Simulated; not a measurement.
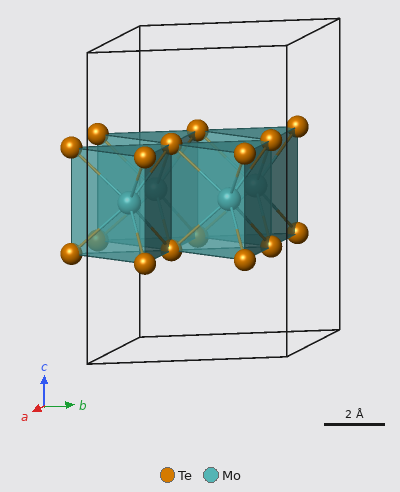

The structure (polyhedral view of the 2 × 2 repeat of the cell, with the vacuum cut short, seen slightly off an axis; polyhedra are completed across the faces of the cell).

## Band-structure calculation of MoTe₂ (part 1 of 2)

The run: band-structure calculation of MoTe₂ (slab, 3 atoms in the cell). Method and program: DFT HSE06+D3(BJ), scalar-relativistic, plane waves, PAW, no spin polarisation (unnamed code).

The structure derives from an entry of the Crystallography Open Database. Figures and captions count atoms from 1; the log counts them from 0 in places.

The program's output
```
Warning: output.stress: scf.convergence.dr2_threshold = 1e-7 eV (the SCF's general default) is looser than the 3e-10 eV advised for a printed stress (1e-10 eV for each atom of the cell: 3). What an SCF threshold leaves in a stress goes as its square root, and in the free energy as the threshold itself, and one threshold admits the most on a small cell: of the crystals measured, under no hybrid functional and no lock of the moments, on runs that ended without the residual-converged pass, on stresses that held no estimate of that error, the worst erred by over 100 MPa in a component at 1e-7 eV an atom and by under 5 at 1e-10. Set scf.convergence.dr2_threshold to 3e-10 eV or tighter. The threshold is an SCF's pass mark: one that does not reach it within its budget of iterations ends unconverged, or closes short of it on a stop that the run arms, and scf.convergence.dr2_threshold's page says what that costs each kind of run
Warning: output.stress: scf.exx.energy_threshold = 1e-6 eV is looser than the 3e-8 eV advised for a stress under a hybrid functional (1e-8 eV for each atom of the cell: 3). Every SCF of the exchange loop can meet its threshold on dr2 while the loop round them stops early: no threshold on dr2 bounds what that leaves in the stress. Set scf.exx.energy_threshold to 3e-8 eV or tighter. The threshold is the loop's pass mark: a loop that does not reach it within its budget of cycles ends unconverged, and scf.exx.energy_threshold's page has the law
Engine: dft, aarch64-unknown-linux-gnu
Pseudopotentials: kind: paw
Pseudopotential: Te, paw, valence charge 16, recommended cutoff 420 eV (normal), Te.paw
Pseudopotential: Mo, paw, valence charge 14, recommended cutoff 420 eV (normal), Mo.paw
Functional definition: HSE06
  parameter a = 0.25
  parameter omega = 0.11/bohr
  exchange = pbe_x - a*pbe_x_sr(omega) + a*exact_x_sr(omega)
  correlation = pbe_c
Crystal: 3 atoms, lattice volume = 353.743 Å³
Basis set: ecut = 420 eV, 6897 PW (Γ), exchange–correlation on 48×48×450 points (8 copies of the dense FFT grid, shifted against one another)
Bands: 28, of which v1, the nominal top of the filled ones, is band 23 counted from 1 (22 counted from 0)
Symmetry: 12 space group operations
Space group: P-6m2 (ITA 187), of the structure as read, at distance tolerance 7.1e-5 Å
k-points: 7 of 36 (time reversal used)
Non-local potential: Te, projectors of the file, l = 0: 2, l = 1: 2, l = 2: 2, l = 3: 2
Non-local potential: Mo, projectors of the file, l = 0: 3, l = 1: 2, l = 2: 2, l = 3: 1
PAW form: soft (Blöchl's): semilocal exchange-correlation on the pseudo side does not see the compensation charge
PAW frozen core: Te, regenerated for the run's functional, and the local potential with it (the file was generated under x = pbe(κ = 0.804, μ = 0.2195149727645171), c = pbe(β = 0.06672455060314922))
PAW frozen core: Mo, regenerated for the run's functional, and the local potential with it (the file was generated under x = pbe(κ = 0.804, μ = 0.2195149727645171), c = pbe(β = 0.06672455060314922))
PAW one-centre angular grid: Te, 590 points (default); XC on 64 Gauss nodes
PAW one-centre angular grid: Mo, 590 points (default); XC on 64 Gauss nodes
Initial density: superposition of atomic densities (neutral atoms: chi_scale 0, normalization atom), corrected by the library's trained network
Initial wavefunctions: pseudopotential atomic-orbital guess
Functional: x = pbe(κ = 0.804, μ = 0.2195149727645171), c = pbe(β = 0.06672455060314922), warm-up for x = pbe(κ = 0.804, μ = 0.2195149727645171) + 0.25 (exact − pbe) at short range (hse, ω = 0.20786987370883472 Å⁻¹), c = pbe(β = 0.06672455060314922); HSE06 as pw.x's `hse` composes it (authors' and Libxc's form: `xc: wpbeh`)
SCF iter   1: F=—  HF=-18918.240844 eV  |F-HF|=—  |Δ(HF+E_count)|=         —  Δρ=2.32e-3  dr2=7.24e-3  ethr=1.77e-3  ⟨swp⟩=13.1  Hψ=848  notcnv=1
preconditioner: auto → none  [insulator: Δε(μ)=1.213 eV  Ē_g=7.293 eV  σ=0.020 eV  W_gap=1.00  n_scr=20 (ndim 8)  ℏωp=8.4 eV  f_vac=0.765  D(μ)=0.00/eV (n_scr^D=0)]
SCF iter   2: F=—  HF=-18918.248613 eV  |F-HF|=—  |Δ(HF+E_count)|=   7.77e-3  Δρ=1.19e-3  dr2=3.72e-3  ethr=1.57e-5  ⟨swp⟩=5.4  Hψ=648  notcnv=0  defer=6
SCF iter   3: F=—  HF=-18918.254603 eV  |F-HF|=—  |Δ(HF+E_count)|=   5.99e-3  Δρ=1.71e-3  dr2=4.05e-2  ethr=8.09e-6  ⟨swp⟩=5.4  Hψ=556  notcnv=0  defer=4  recentre
iter 4 solved again at ethr=2.15e-7 eV; its pass at ethr=8.09e-6 eV (dr2=9.87e-5 eV) is discarded
SCF iter   4: F=-18918.250708 eV  HF=-18918.250582 eV  |F-HF|=1.26e-4  |Δ(HF+E_count)|=   4.02e-3  Δρ=2.65e-4  dr2=1.03e-4  ethr=2.15e-7  ⟨swp⟩=3.3  Hψ=932  notcnv=0
SCF 1 stopped early in 4 iterations: F = -18918.250708 eV  dr2 = 1.03e-4
  greatest PAW one-centre occupation: 0.998 electrons in one spin orbital (limit 2), on the Mo atom at site 1 (counted from 0), in its partial waves of l = 0
Initial density: handed on by an earlier stage of this run
Initial wavefunctions: those handed on with the density
Functional: x = pbe(κ = 0.804, μ = 0.2195149727645171) + 0.25 (exact − pbe) at short range (hse, ω = 0.20786987370883472 Å⁻¹), c = pbe(β = 0.06672455060314922); HSE06 as pw.x's `hse` composes it (authors' and Libxc's form: `xc: wpbeh`)
Exchange kernel: α = 0.2500, screened, ω = 0.2079 Å⁻¹, Wigner–Seitz truncation, v(0) = 1046.0629 eV·Å³, q-mesh 6×6×1, nearest image of the exchange supercell L = 21.02 Å, pair-density grid 18×18×144, without the augmentation charges, whose exchange is taken in its separable form by FFT convolution over the k-point mesh (sized by the pseudopotential files, 24×24×225 at the most), smooth part of the exact exchange by density-matrix convolution
Frozen-core exchange: fock
SCF iter   1: F=—  HF=-18929.117711 eV  |F-HF|=—  |Δ(HF+E_count)|=         —  Δρ=4.82e-3  dr2=1.88e-1  ethr=2.25e-6  ⟨swp⟩=12.3  Hψ=963  notcnv=0
preconditioner: auto → none  [insulator: Δε(μ)=1.652 eV  Ē_g=8.435 eV  σ=0.020 eV  W_gap=1.00  n_scr=20 (ndim 8)  ℏωp=8.4 eV  f_vac=0.764  D(μ)=0.00/eV (n_scr^D=0)]
SCF iter   2: F=—  HF=-18929.227516 eV  |F-HF|=—  |Δ(HF+E_count)|=   1.10e-1  Δρ=8.88e-3  dr2=1.11e0  ethr=2.25e-6  ⟨swp⟩=6.0  Hψ=854  notcnv=0  defer=5  recentre
SCF iter   3: F=—  HF=-18929.091710 eV  |F-HF|=—  |Δ(HF+E_count)|=   1.36e-1  Δρ=1.74e-3  dr2=1.74e-2  ethr=2.25e-6  ⟨swp⟩=6.4  Hψ=857  notcnv=0  defer=5
SCF iter   4: F=—  HF=-18929.096024 eV  |F-HF|=—  |Δ(HF+E_count)|=   4.31e-3  Δρ=8.49e-4  dr2=3.71e-3  ethr=2.25e-6  ⟨swp⟩=4.3  Hψ=565  notcnv=0  defer=1
SCF iter   5: F=—  HF=-18929.095384 eV  |F-HF|=—  |Δ(HF+E_count)|=   6.40e-4  Δρ=2.60e-4  dr2=2.70e-4  ethr=2.25e-6  ⟨swp⟩=3.9  Hψ=466  notcnv=0  defer=1
SCF iter   6: F=—  HF=-18929.095980 eV  |F-HF|=—  |Δ(HF+E_count)|=   5.96e-4  Δρ=2.81e-4  dr2=8.48e-4  ethr=2.38e-7  ⟨swp⟩=4.6  Hψ=493  notcnv=0  defer=1
SCF iter   7: F=—  HF=-18929.095862 eV  |F-HF|=—  |Δ(HF+E_count)|=   1.18e-4  Δρ=9.89e-5  dr2=1.08e-4  ethr=2.38e-7  ⟨swp⟩=3.1  Hψ=416  notcnv=0  defer=1
SCF iter   8: F=—  HF=-18929.095866 eV  |F-HF|=—  |Δ(HF+E_count)|=   4.31e-6  Δρ=1.91e-5  dr2=4.62e-6  ethr=2.26e-7  ⟨swp⟩=3.1  Hψ=371  notcnv=0  defer=1
SCF iter   9: F=—  HF=-18929.095867 eV  |F-HF|=—  |Δ(HF+E_count)|=   7.02e-7  Δρ=1.11e-5  dr2=3.45e-6  ethr=1.41e-9  ⟨swp⟩=5.0  Hψ=720  notcnv=0  defer=3
SCF iter  10: F=-18929.095869 eV  HF=-18929.095870 eV  |F-HF|=2.86e-7  |Δ(HF+E_count)|=   2.77e-6  Δρ=4.54e-6  dr2=7.62e-7  ethr=1.41e-9  ⟨swp⟩=3.3  Hψ=407  notcnv=0  defer=1
SCF 2 stopped early in 10 iterations: F = -18929.095869 eV  dr2 = 7.62e-7
  Residual-converged pass: ⟨swp⟩=5.0  Hψ=575  notcnv=0  max |occ|·‖R‖ = 6.4e-6 eV (tolerance 6.7e-6 eV)  dr2=7.51e-7  dr2_onsite=3.21e-8  max |Δocc| = 0.0e0
hybrid outer 1: dexx = +8.580e-3 eV, tail = 1.11e-4 eV
Exchange kernel: α = 0.2500, screened, ω = 0.2079 Å⁻¹, Wigner–Seitz truncation, v(0) = 1046.0629 eV·Å³, q-mesh 6×6×1, nearest image of the exchange supercell L = 21.02 Å, pair-density grid 18×18×144, without the augmentation charges, whose exchange is taken in its separable form by FFT convolution over the k-point mesh (sized by the pseudopotential files, 24×24×225 at the most), smooth part of the exact exchange by density-matrix convolution
Frozen-core exchange: fock
SCF iter   1: F=—  HF=-18929.095986 eV  |F-HF|=—  |Δ(HF+E_count)|=         —  Δρ=2.56e-5  dr2=4.83e-6  ethr=1.21e-6  ⟨swp⟩=3.3  Hψ=401  notcnv=0
preconditioner: auto → none  [insulator: Δε(μ)=1.636 eV  Ē_g=8.383 eV  σ=0.020 eV  W_gap=1.00  n_scr=20 (ndim 8)  ℏωp=8.4 eV  f_vac=0.764  D(μ)=0.00/eV (n_scr^D=0)]
SCF iter   2: F=—  HF=-18929.095989 eV  |F-HF|=—  |Δ(HF+E_count)|=   2.93e-6  Δρ=3.91e-5  dr2=2.27e-5  ethr=1.03e-8  ⟨swp⟩=4.0  Hψ=496  notcnv=0
SCF iter   3: F=—  HF=-18929.095986 eV  |F-HF|=—  |Δ(HF+E_count)|=   2.63e-6  Δρ=1.01e-5  dr2=4.60e-7  ethr=1.03e-8  ⟨swp⟩=4.0  Hψ=417  notcnv=0
SCF iter   4: F=—  HF=-18929.095986 eV  |F-HF|=—  |Δ(HF+E_count)|=   9.10e-8  Δρ=2.32e-6  dr2=1.57e-8  ethr=9.79e-10  ⟨swp⟩=3.3  Hψ=410  notcnv=0  defer=1
SCF iter   5: F=-18929.095986 eV  HF=-18929.095986 eV  |F-HF|=7.06e-10  |Δ(HF+E_count)|=  4.37e-11  Δρ=7.65e-7  dr2=1.47e-9  ethr=3.13e-11  ⟨swp⟩=4.4  Hψ=581  notcnv=0  defer=3
SCF 3 converged in 5 iterations: F = -18929.095986 eV  dr2 = 1.47e-9
  Residual-converged pass: ⟨swp⟩=5.1  Hψ=613  notcnv=0  max |occ|·‖R‖ = 5.4e-7 eV (tolerance 5.4e-7 eV)  dr2=1.51e-9  dr2_onsite=1.48e-10  max |Δocc| = 0.0e0
```

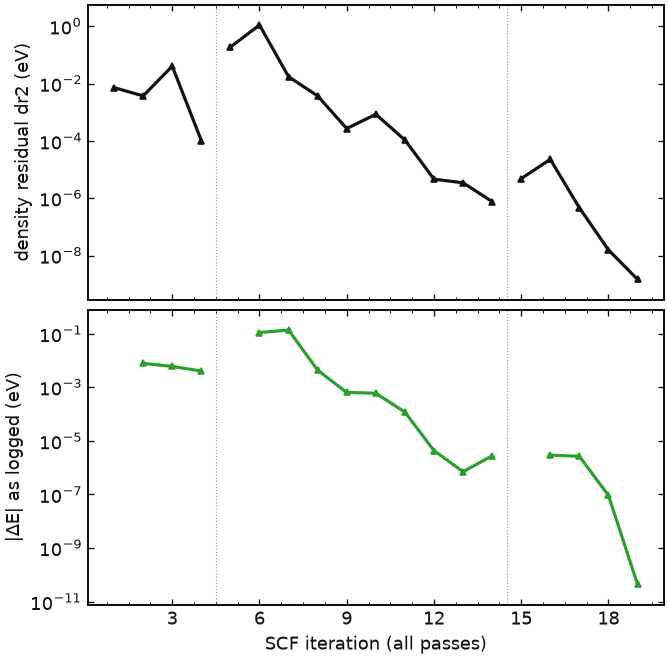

Convergence of the self-consistent field: density residual dr2 and size of the energy change against the SCF iteration. The run starts with a semilocal functional; after that each stretch between dotted lines is one SCF of the hybrid functional between two exact rebuilds of the exchange operator by the outer loop. Early passes are stopped at a loose threshold. The passes take 4, 10 and 5 iterations.

```
hybrid outer 2: dexx = +5.363e-7 eV, tail = 1.58e-8 eV, Δε = 1.71e-3 eV (about 4.83e-5 eV left of the loop's levels), ΔF = 4.18e-4 eV/Å (tail 5.41e-4)
NSCF: frozen V_eff on 10 k-points
hybrid SCF converged: 2 outer / 15 inner (+4 warm-up), last move |dexx| = 5.36e-7 eV, tail = 1.58e-8 eV
Stability not checked: this state was not tested for a lower state beside it, because the functional holds exact exchange (a hybrid, or Hartree-Fock), whose exchange loop this test does not read (fock_operator; see scf.lower_state_search)
Free energy (F): -18929.095986 eV
Frozen-core exchange: fock
Harris-Foulkes:  -18929.095986 eV  (|F-HF|=7.06e-10)
Internal energy: -18929.095986 eV  (E = F + TS)
E sigma→0 (E₀):  -18929.095986 eV
Fermi energy:    -4.338666 eV
--- Per-component energies (eV) ---
  E_band       = -1458.621678
  E_kinetic    = 802.126780
  E_local      = -119799.327012  (includes V_loc(G=0)·N_el)
  E_nonlocal   = -481.010999
  E_hartree    = 59728.335900
  E_xc         = -347.766212
  E_vxc        = -350.061911  (∫ρ·V_xc dr)
  E_exx        = -132.319844  (= α·E_x^exact, valence–valence)
  E_paw        = -12489.757916  (= ΣΔE_a)
  E_vpaw       = -822.376114  (= ΣTr[D̂ρ^β])
  E_aug_tail   = -0.000323  (compensation charges beyond the density's cutoff)
  E_ewald      = 53792.960367
  E_disp       = -1.536062  (pairwise vdW)
  E_core_change = -0.800663  (= ΣΔE_core)
  E_smearing   = -0.000000  (= −TS)
  E_closure    = -0.000000  (closes the sum)
  Σ components = -18929.095986   (vs F -18929.095986, Δ=7.28e-12)
--- Forces (eV/Å), atoms counted from 1 ---
  atom   1  Te     0.00000000    -0.00000000     0.55793296
  atom   2  Mo     0.00000000     0.00000000     0.00000000
  atom   3  Te     0.00000000    -0.00000000    -0.55793296
  max |Σ_I F_I| component: 5.55e-17 eV/Å
--- 2D stress c σ (N/m, compression-positive) ---
       -2.847605       0.000000       0.000000
        0.000000      -2.847605       0.000000
        0.000000       0.000000       0.000000
  P = ½ c Tr σ = -2.8476 N/m
--- Band table (eV; the first three rows and the last of 7) ---
```

Timing: the HSE06+D3(BJ) single point behind this (3 atoms in its input) took 4.7 min on 2 threads of Arm Neoverse V2, with a peak memory of 4.4 GiB. The command was `dft run input.yaml --threads 2 --pin off --max-ram 5120MiB --backend cpu --events-out ev --progress --plain --runs-dir out`. The host was shared, so the time is rough. The unnamed code was a development build.
